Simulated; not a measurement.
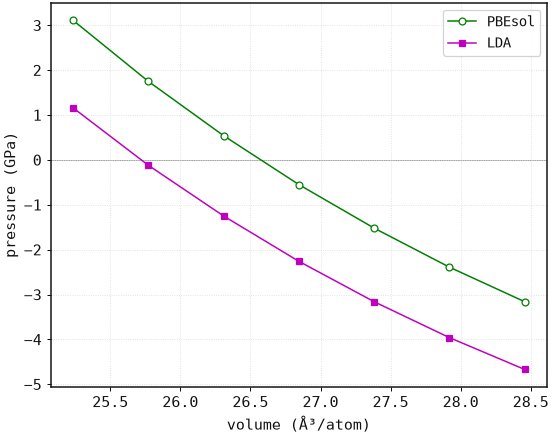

The figure shows the pressure against volume, with one curve for each functional, for GaSe (space group R3m).

Computed with an electronic-structure code: plane-wave DFT, no spin polarisation; energies at scaled volumes of the given cell, shape and fractions fixed, counted from the fit's minimum, third-order Birch-Murnaghan fit. All runs: no spin polarisation.

- k mesh: 8×8×8
- occupations: Fermi–Dirac
- smearing width: 0.05 eV
- potentials: built-in PAW
- wave cutoff: 420 eV
- density cutoff: 1680 eV

Question: Order the curves by fitted equilibrium volume, smallest first.

Answer: LDA 25.720, PBEsol 26.567 Å³/atom.

Question: Order the curves by fitted bulk modulus, smallest first.

Answer: PBEsol 53.8, LDA 58.3 GPa.

Question: For PBEsol: read off the course of the pressure.

Answer: It falls from 3.11 GPa at volume 25.23 Å³/atom to −3.16 GPa at 28.46 Å³/atom, and changes sign near 26.57 Å³/atom.

Limits of the calculation: the atomic fractions, and in a volume scan the shape, are frozen while scaling, which makes layered, chain and framework solids too stiff.

Wall-clock times with 4 atoms in the input: LDA single point (7 runs), 11 to 22 s each; PBEsol single point (7 runs), 12 to 25 s each; LDA equation of state, 1.7 min; PBEsol equation of state, 2.1 min. They ran on one thread of Intel Xeon at 2.3 GHz. This isn't a like-for-like benchmark. The hosts were shared, so the times are rough. The program was a development build.
